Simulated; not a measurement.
Structure data:

```xyz
4
Lattice="3.9893 0.0000 0.0000 0.0000 3.9893 0.0000 0.0000 0.0000 3.9893" Properties=species:S:1:pos:R:3 pbc="T T T"
Mo    0.0000    0.0000    0.0000
Mo    0.0000    1.9946    1.9946
Mo    1.9946    0.0000    1.9946
Mo    1.9946    1.9946    0.0000
```

Question: Characterise the structure given above.

Answer: The element is molybdenum. The symmetry is that of Fm-3m (No. 225), on a face-centred cubic lattice. Prototype: face-centred cubic (Cu type). The cell holds four atoms. The Mo atoms are each bonded to twelve Mo in a cuboctahedral arrangement at 2.82 Å. The bonds build a three-dimensional framework.

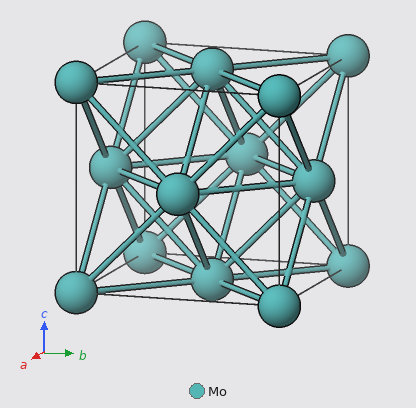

Ball-and-stick model, viewed slightly off an axis. The conventional unit cell is outlined; an atom on or near a face, edge or corner is repeated at each equivalent position. Colours: molybdenum teal.

Provenance: a structure as deposited in the Crystallography Open Database. The cell was then strained or its atoms displaced on purpose. It was run through an electronic-structure code as a DFT input.

Time and hardware: a run of the calculation behind this took 1.4 s (wall time) on one thread (processor not recorded). The program was a development build.
